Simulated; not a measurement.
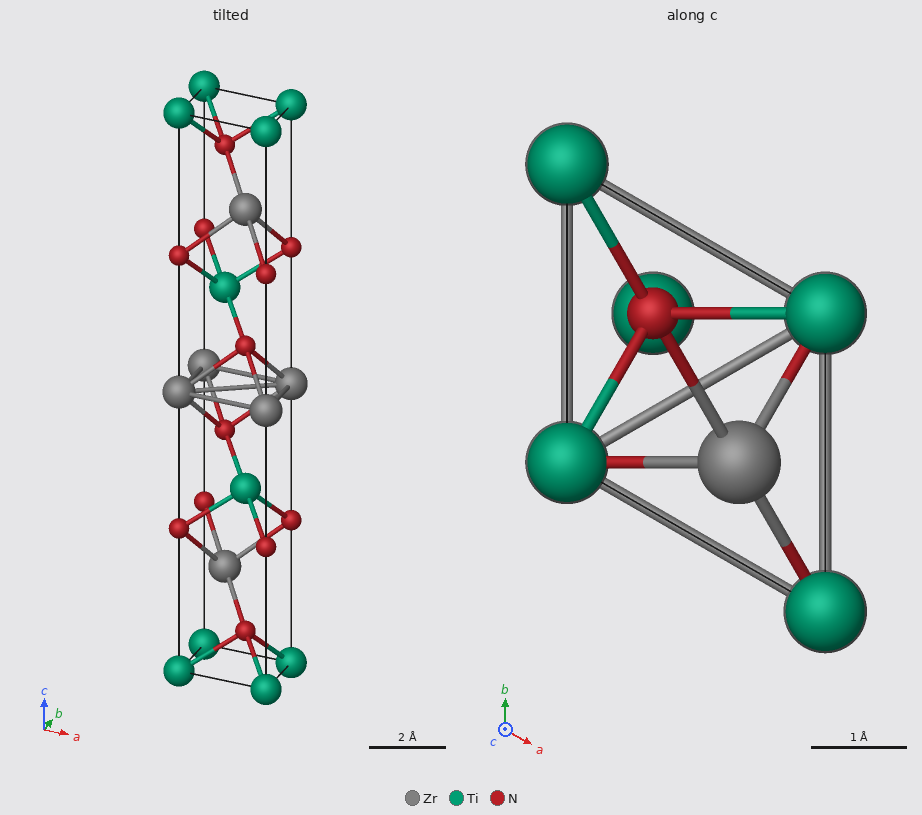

The image is a ball-and-stick drawing of a crystal, viewed slightly off an axis and along the c axis. Atoms at the boundary of the conventional unit cell (the box) are drawn once for each face, edge or corner they touch. Cell: a = 3.14 Å, b = 3.14 Å, c = 15.29 Å, α = 90.00°, β = 90.00°, γ = 120.00°.

Origin of the cell: a structure listed in the Materials Project. Earlier steps of the study may have refined or changed the cell and positions. It went into a calculation with the program.

Characterise what is shown.

Answer. Its composition is ZrTiN2. The structure has R-3m (No. 166) symmetry and a rhombohedral (trigonal R) lattice. In the cell are 3 Zr, 3 Ti, 6 N, which makes 3 formula units. Around each Ti lie six N in an octahedral arrangement at about 2.2 Å. The N atoms are each bonded to three Zr and three Ti in an octahedral arrangement (about 2.3 Å to Zr, 2.2 Å to Ti). Some metal-metal contacts may not be counted. The bonds build a three-dimensional framework.

Theory: DFT PBE, scalar-relativistic, plane waves, PAW. Numerical settings: plane waves up to 420 eV, k-points about 0.16 Å⁻¹ apart, Gaussian smearing of 0.1 eV, no spin polarisation.

How large a gap does the method give, if there is one?

Answer. No gap: in this calculation bands cross the Fermi level.

How are the electrons shared out in a Bader analysis?

Answer. Zr +1.90 e; Ti +1.74 e; N -1.82 e.

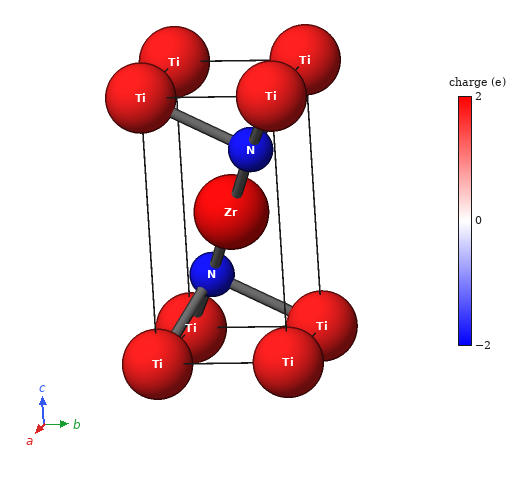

The atoms coloured by those charges. The run's cell of 4 atoms is drawn in a reduced setting, so axes and origin can differ from the first picture.

Is the structure in equilibrium?

Answer. Yes. All forces vanish to within 0.01 eV/Å. The pressure is 0.0 GPa, close to zero.

The PBE single point behind this (4 atoms in its input) took 77 s of wall time on one thread (processor not recorded). The program was a development build.
